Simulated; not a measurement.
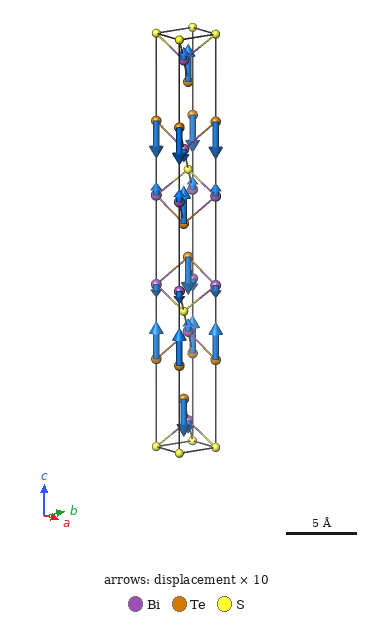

A relaxation of solid Bi₂Te₂S (set up in R-3m) (coarse preliminary run). The starting structure is drawn; blue arrows show the displacements (the part carried along by the change of the cell is left out), magnified 10 times.

A ball-and-stick model of the conventional cell (3 times the calculation's cell), seen slightly off an axis. Lengths and directions refer to the drawn axes.

The calculation used DFT PBE, scalar-relativistic, plane waves, PAW.

Input
```yaml
crystal:
  lattice:
    - [2.1627153757, 1.2486443043, 10.0235946449]
    - [-2.1627153757, 1.2486443043, 10.0235946449]
    - [0.0, -2.4972886087, 10.0235946449]
  atoms:
    - { symbol: Bi, position: [0.608, 0.608, 0.608] }
    - { symbol: Bi, position: [0.392, 0.392, 0.392] }
    - { symbol: Te, position: [0.212, 0.212, 0.212] }
    - { symbol: Te, position: [0.788, 0.788, 0.788] }
    - { symbol: S, position: [0.0, 0.0, 0.0] }
basis:
  ecutwfc: 420
kpoints:
  mp_grid: { grid: [6, 6, 6] }
hamiltonian:
  xc: pbe
scf:
  occupations: { method: gaussian, width: 0.1 }
output:
  forces: true
  stress: true
  eigenvalues: true
relax:
  adjacent_minimum: "off"
  f_tol: 0.05
  max_steps: 80
  cell: { stress_tol: 0.5 }
```

Command:
```bash
dft run input.yaml --threads 1 --pin off --max-ram 2560MiB --backend cpu --events-out ev --progress --plain --runs-dir out
```

What did the optimiser do to the structure, and how much energy did it gain?

Answer. The energy falls by 22.4 meV per atom in 4 accepted moves (5 points after the start). Largest force component: 0.71 eV/Å at the start, 0.024 eV/Å at the end. Pressure: −1.61 GPa at the start and 0.11 GPa at the end. At 1 point the geometry stayed and the basis and grid were re-selected for the new cell (energy shift of 0.1 meV per atom at most each time). The largest moves relative to the cell, 0.28 Å, are those of Te3 and Te4. Te4 goes along −c. Largest moves by element: Te 0.28 Å, Bi 0.10 Å. S stays in place. The drawn cell changes as follows: a = b 4.325 → 4.300 Å (−0.6 %), c 30.071 → 31.338 Å (+4.2 %); the volume changes by +3.0 %. Some distances before and after: Bi1–Te3 3.129 → 3.056 Å, Bi1–S5 3.058 → 3.033 Å. The space group stays R-3m (No. 166).

The PBE cell relaxation behind this (5 atoms in its input) took 55 s (wall time) on one thread of Intel Xeon Platinum 8488C (Sapphire Rapids), with a peak memory of 0.54 GiB. The host was shared with other jobs. The program was a development build.
